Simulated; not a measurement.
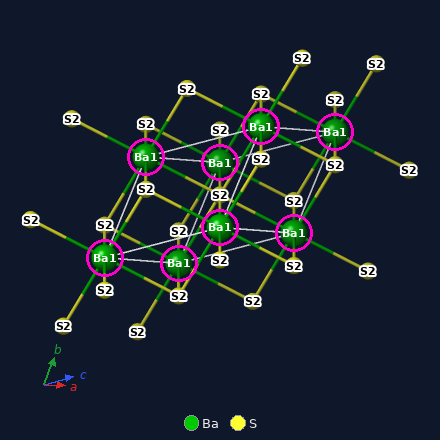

The system is BaS (Fm-3m, No. 225; 2 atoms in the cell); the picture shows the reference structure. Atom Ba1 is moved over a plane while all other atoms and the cell stay fixed (its periodic images move with it) (x, y and z along the cube axes). The first coordinate is: shift of Ba1 along the Cartesian direction [1 1 0]; the second: shift of Ba1 along z. The grid has 5 × 5 points; 8 points were computed and 13 follow by symmetry. At 4 points there is no value. Points are written as (first, second). Energies are in meV per cell, from the lowest grid point. The reference cell is the one listed in the database, not relaxed at this level. Level of theory: DFT PBE, scalar-relativistic, plane waves, PAW. Settings: cutoff 420 eV, k-mesh 8×8×8, gaussian smearing 0.05 eV, no spin polarisation.

Its coordinates:

```xyz
2
Lattice="0.0000 3.1938 3.1938 3.1938 0.0000 3.1938 3.1938 3.1938 0.0000" Properties=species:S:1:pos:R:3 pbc="T T T"
Ba    0.0000    0.0000    0.0000
S     3.1938    3.1938    3.1938
```

Range: shift of Ba1 along the Cartesian direction [1 1 0] from −0.2 to 0.2 Å; shift of Ba1 along z from −0.2 to 0.2 Å.

**Predict the map.**

The lowest grid point is at (0.0 Å, 0.0 Å). No other kind of well shows on this grid. The highest grid point, (−0.2 Å, −0.2 Å), lies 79 meV above the lowest. Near the minimum the well is nearly round, with a curvature of about 1.9 eV/Å².

```
second ↓, first →  −0.2  −0.1  0.0  0.1  0.2
              0.2    79    51   42   51   79
              0.1    49     –   10    –   49
              0.0    40    10    0   10   40
             −0.1    49     –   10    –   49
             −0.2    79    51   42   51   79
```

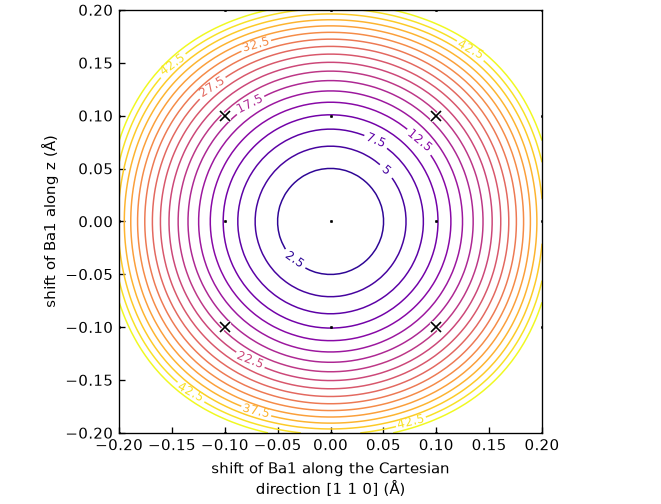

Drawn: contour lines labelled in meV (none above 45), crosses at grid points without a value, dots at the grid points. Between grid points the surface is interpolated.
